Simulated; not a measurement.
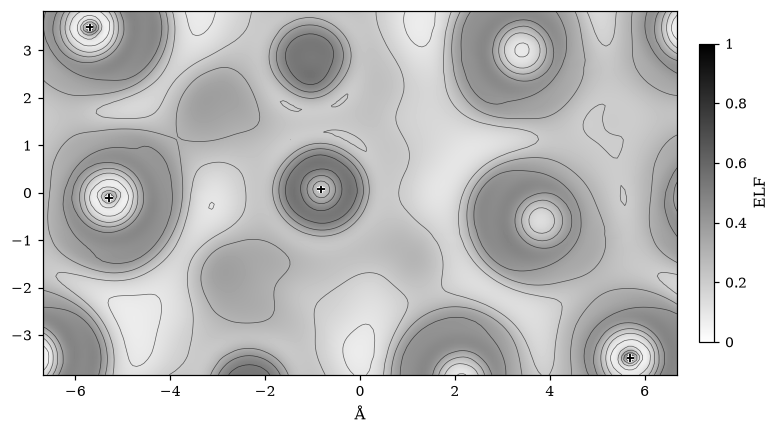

The electron localisation function on a plane through atoms (crosses mark nuclei in the plane).

Computed with DFT PBEsol, scalar-relativistic, plane waves, PAW.

Candidates:
A. AgClO₄, a = 7.67 Å, b = 5.30 Å, c = 8.76 Å, α = 90.00°, β = 90.00°, γ = 90.00°. Space group Pnma; a structure from a database of computed crystals, not necessarily the ambient phase; changed on purpose from its base cell (volume × 0.97, shape and atoms relaxed).
B. Bi₂Pd, a = 12.68 Å, b = 4.25 Å, c = 5.67 Å, α = 90.00°, β = 103.05°, γ = 90.00°. Space group C2/m.

Question: Which system is this?

Answer: Candidate B: Bi₂Pd on the (011) plane of the conventional cell, which holds Bi and Pd.

Run times: of two timed runs behind this, the shorter took 95 s of wall time and the longer 2.7 min, on 4 to 8 threads of AMD EPYC 9R14 (Zen 4) or Intel Xeon Platinum 8259CL (Skylake/Cascade Lake). Shared hosts; development build.
